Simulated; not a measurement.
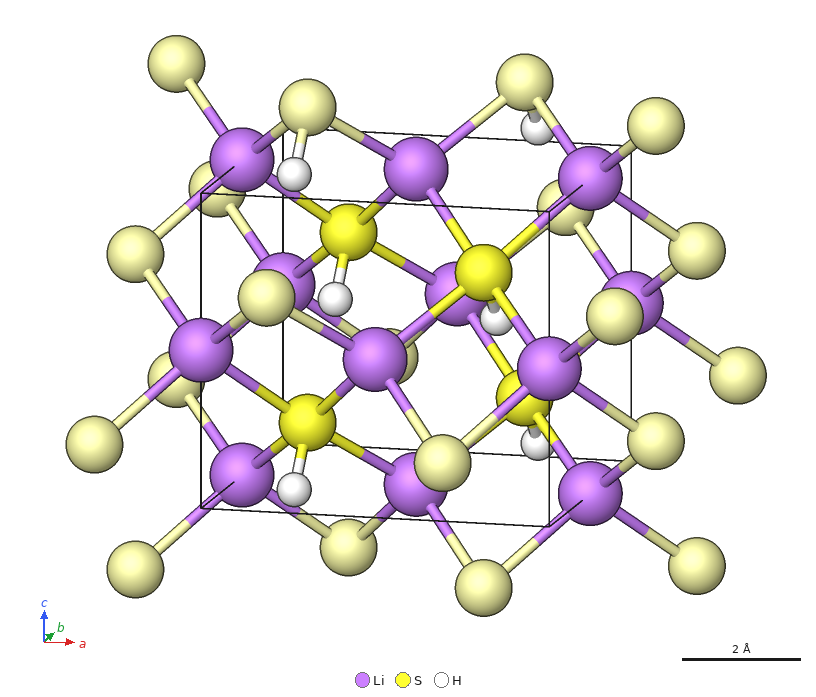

The structure above is drawn in ball-and-stick style and viewed slightly off an axis. The frame is the conventional unit cell; atoms at its boundary are shown with their periodic copies. Outside the box, the atoms bonded to those within are drawn, in fainter colours. Cell: a = 6.11 Å, b = 5.58 Å, c = 5.48 Å, α = 90.00°, β = 90.00°, γ = 90.00°.

The structure is a structure as deposited in the Crystallography Open Database, scaled to 97.9 % of the listed volume; no relaxation was done. The program was used for an electronic-structure calculation on it.

Describe the arrangement of the atoms.

The formula is LiHS. Space group Ama2 (No. 40), lattice base-centred orthorhombic. Content of the cell: 4 Li, 4 H, 4 S (Z = 4). Around each Li lie four S in a distorted tetrahedral arrangement at about 2.5 Å. The neighbours of S are four Li and one H in a distorted square pyramidal arrangement (about 2.5 Å to Li, 1.3 Å to H). H is coordinated by one S at about 1.3 Å. With all bonds counted the structure is a three-dimensional framework. Leaving out the bonds to Li, what remains is separate HS groups.

Calculation details: DFT, PAW plane waves, r2SCAN; a basis cut at 500 eV, k-points about 0.26 Å⁻¹ apart, Fermi-Dirac smearing of 0.1 eV, no spin polarisation.

Classify it as metallic or gapped, with the value.

An insulator at this level, with a gap of 4.00 eV on the k-mesh.

How are the electrons shared out in a Bader analysis?

Li +0.89 e; H -0.05 e; S -0.83 e.

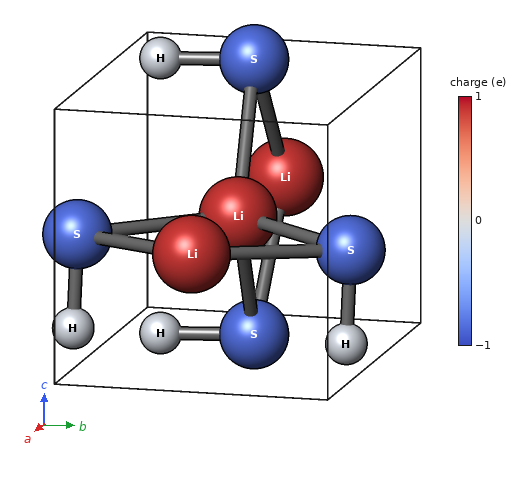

The atoms coloured by those charges. The run's cell of 6 atoms is drawn, so axes and origin can differ from the first picture.

Does this geometry sit at a stationary point of the energy?

No. The largest force is 0.16 eV/Å, on H. The pressure is 0.5 GPa, so the cell would expand.

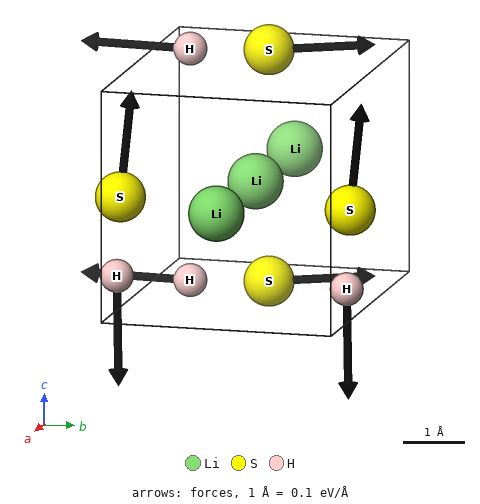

The forces as arrows. The run's cell of 6 atoms is drawn, so axes and origin can differ from the first picture.

Cost: the run behind this (6 atoms in its input) took 99 s (wall time) on one thread (processor not recorded). The program was a development build.
